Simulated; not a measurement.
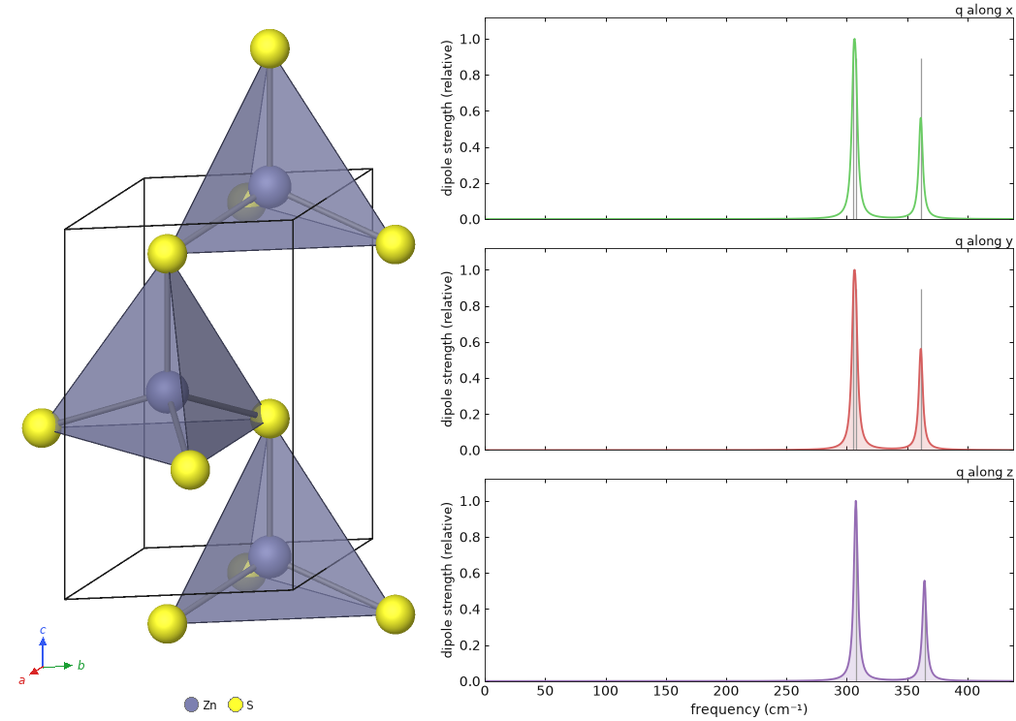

The picture above shows the polar optical modes, transverse and longitudinal, for each direction of approach to the zone centre for ZnS, space group P6_3mc (No. 186). Lines are broadened by Lorentzians of 4 cm⁻¹ full width; each panel is scaled to its strongest line. The conventional cell is drawn beside the plot.

The given structure:
```
Zn S
1.0
     3.72207    0.00000    0.00000
    -1.86103    3.22341    0.00000
     0.00000    0.00000    6.12542
Zn S
2 2
Direct
  0.33333 0.66667 0.00587
  0.66667 0.33333 0.50587
  0.33333 0.66667 0.37913
  0.66667 0.33333 0.87913
```

Method: optical phonons of an insulator on the approach to the zone centre along x, y and z with the field of polar modes, imaginary frequencies are negative; plane waves with PAW datasets. Level: PBE, no spin polarisation.

wave cutoff 420 eV; k mesh 12×12×6; occupations fixed; pressure 8 GPa.

Q: Where do the polar lines stronger than 2 % of the strongest lie for each direction?

A: Along x the polar lines lie at 305.7, 307.5, 361.4 cm⁻¹; along y the polar lines lie at 305.7, 307.5, 361.4 cm⁻¹; along z the polar lines lie at 307.5, 364.4 cm⁻¹.

Limits of the calculation: response not fully shown to be converged on the k mesh.

The computed values:

| at | frequency (cm⁻¹) | degeneracy | dipole strength ((D/Å)²/amu) |
| --- | --- | --- | --- |
| x | 60.3 | 2 | 0 |
| x | 204.6 | 1 | 0 |
| x | 305.7 | 1 | 8.08 |
| x | 307.5 | 1 | 7.22 |
| x | 316.5 | 2 | 0 |
| x | 361.4 | 1 | 7.22 |
| x | 366.8 | 1 | 0 |
| y | 60.3 | 2 | 0 |
| y | 204.6 | 1 | 0 |
| y | 305.7 | 1 | 8.08 |
| y | 307.5 | 1 | 7.22 |
| y | 316.5 | 2 | 0 |
| y | 361.4 | 1 | 7.22 |
| y | 366.8 | 1 | 0 |
| z | 60.3 | 2 | 0 |
| z | 204.6 | 1 | 0 |
| z | 307.5 | 2 | 14.4 |
| z | 316.5 | 2 | 0 |
| z | 364.4 | 1 | 8.08 |
| z | 366.8 | 1 | 0 |

Run time: the PBE phonon run behind this took 6.6 min of wall time on one thread of Intel Xeon Platinum 8488C (Sapphire Rapids), with a peak memory of 1.9 GiB. Command: `dft run input.yaml --threads 1 --pin off --max-ram 3072MiB --backend cpu --events-out ev --progress --plain --runs-dir out`. The host was shared, and the program was a development build.
